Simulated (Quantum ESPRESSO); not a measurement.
## A series of single points on ZrS2

System: ZrS2 (P-3m1, 3 atoms in the cell).
Method: Kohn-Sham DFT of a periodic cell, r2SCAN, SG15 PBE 1.2, no spin polarisation (Quantum ESPRESSO 7.5).

The 7 runs differ only in the geometry, by an even scaling of the cell at fixed fractional positions. The structure derives from a Materials Project entry.

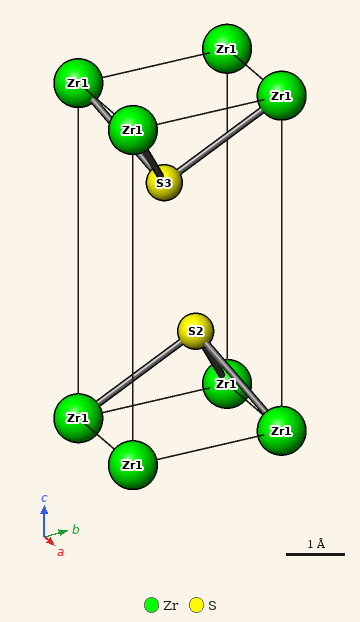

Figure 1. The structure of run 4 (ball-and-stick view of the cell of the calculation, seen slightly off an axis; atoms are numbered from 1 in the order of the input). An atom can appear more than once, as a periodic image.

### Input of run 4
```
&CONTROL
  calculation = 'scf'
  prefix = 'pwscf'
  outdir = './tmp'
  pseudo_dir = './pseudo'
  tstress = .true.
  disk_io = 'nowf'
/
&SYSTEM
  ibrav = 0
  nat = 3
  ntyp = 2
  ecutwfc = 66
  nbnd = 19
  input_dft = 'r2scan'
  occupations = 'smearing'
  smearing = 'fd'
  degauss = 0.00367493
  nosym = .true.
  nr1 = 48
  nr2 = 48
  nr3 = 72
/
&ELECTRONS
  conv_thr = 1d-08
  electron_maxstep = 120
  mixing_beta = 0.5
/
ATOMIC_SPECIES
Zr    91.2240 Zr_ONCV_PBE-1.2.upf
S     32.0600 S_ONCV_PBE-1.2.upf
CELL_PARAMETERS angstrom
   3.6913825498    0.0000000000    0.0000000000
  -1.8456912749    3.1968310632    0.0000000000
   0.0000000000    0.0000000000    6.0410770100
ATOMIC_POSITIONS crystal
Zr     0.0000000000    0.0000000000    0.0000000000
S      0.3333333333    0.6666666667    0.2379099700
S      0.6666666667    0.3333333333    0.7620900300
K_POINTS automatic
7 7 4 0 0 0
```

Command:
```bash
OMP_NUM_THREADS=1 mpirun -n 2 pw.x -nk 2 -in pw.in > pw.out
```

Run 5 differs from it as follows:
```diff
-   3.6913825498    0.0000000000    0.0000000000
-  -1.8456912749    3.1968310632    0.0000000000
-   0.0000000000    0.0000000000    6.0410770100
+   3.7158295043    0.0000000000    0.0000000000
+  -1.8579147522    3.2180027468    0.0000000000
+   0.0000000000    0.0000000000    6.0810853085
```

### Results, with one run withheld

| run | volume per atom (Å³) | free energy per atom, from the lowest run given (meV) | pressure (GPa) | gap on the mesh (eV) |
| --- | --- | --- | --- | --- |
| 1 | 22.337 | 27.99 | 6.53 | 1.39 |
| 2 | 22.813 | 12.06 | 4.11 | 1.40 |
| 3 | 23.288 | 2.94 | 1.93 | 1.42 |
| 4 | 23.763 | 0.00 | −0.05 | 1.43 |
| 5 | 24.238 | ? | ? | ? |
| 6 | 24.714 | 10.33 | −3.45 | 1.45 |
| 7 | 25.189 | 22.58 | −4.91 | 1.45 |

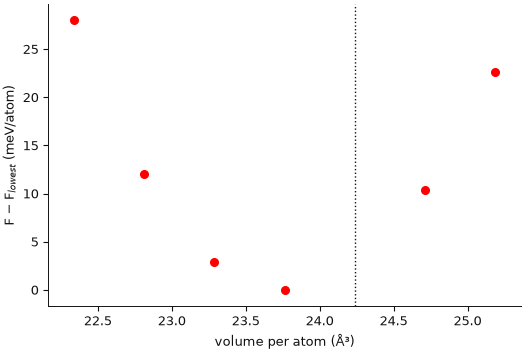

Figure 2. Free energy per atom of the runs given; the dotted line marks run 5.

What should run 5 give?

A cubic polynomial in V^(−2/3) (the Birch–Murnaghan form), fitted to the 6 runs given, misses them by at most 0.01 meV per atom. With x = V^(−2/3) − 0.12137 Å⁻², it reads F = 0.17643 + 865.77 x + 1.0704e+06 x² − 1.8516e+05 x³ (meV per atom). At run 5 it gives 2.63 meV per atom, and the run itself gives 2.64. The slope of the fit gives a pressure −dF/dV of −1.77 GPa there, and the run prints −1.83 GPa. The two needn't agree exactly: the fit is approximate, and the printed stress carries an error of its own. The fit has its minimum at 23.769 Å³ per atom, where V d²F/dV² gives 93.9 GPa. Cell shape and fractional positions are held, so this is the stiffness under even scaling; the relaxed bulk modulus wasn't computed and can be far lower in a crystal of layers, chains or molecules like this one. The gap on the mesh goes, without turning, from 1.39 eV in run 1 to 1.45 eV in run 7; run 5 has 1.44 eV. These are gaps of this functional on this mesh, which can miss the band edges; they aren't the measured gap.

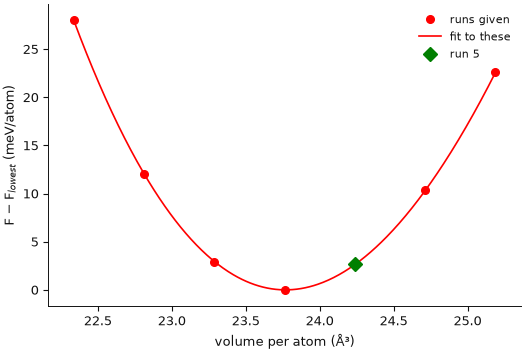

Figure 3. The fit and the withheld run.

### Some lines of the output (run 5)
```
[...]
     total energy              =    -136.11226261 Ry
     total energy              =    -136.16636908 Ry
     total energy              =    -136.21078704 Ry
     total energy              =    -136.21174480 Ry
     total energy              =    -136.21182554 Ry
     total energy              =    -136.21182975 Ry
     total energy              =    -136.21183009 Ry
     total energy              =    -136.21183006 Ry
     total energy              =    -136.21183010 Ry
     the Fermi energy is     6.6908 ev
!    total energy              =    -136.21183010 Ry
     The total energy is F=E-TS. E is the sum of the following terms:
     Computing stress (Cartesian axis) and pressure
          total   stress  (Ry/bohr**3)                   (kbar)     P=      -18.33
```

Notes: Further notes kept with the run: potentials made for another functional. Points of doubt noted for this run: potentials made for another functional.

Cost: 7 timed runs behind this (r2SCAN single point; inputs of 3 atoms) took 3.1 to 4 min of wall time each (median 3.6 min), on 2 MPI ranks of Intel Xeon 6975P-C (Granite Rapids). The hosts were shared with other jobs.
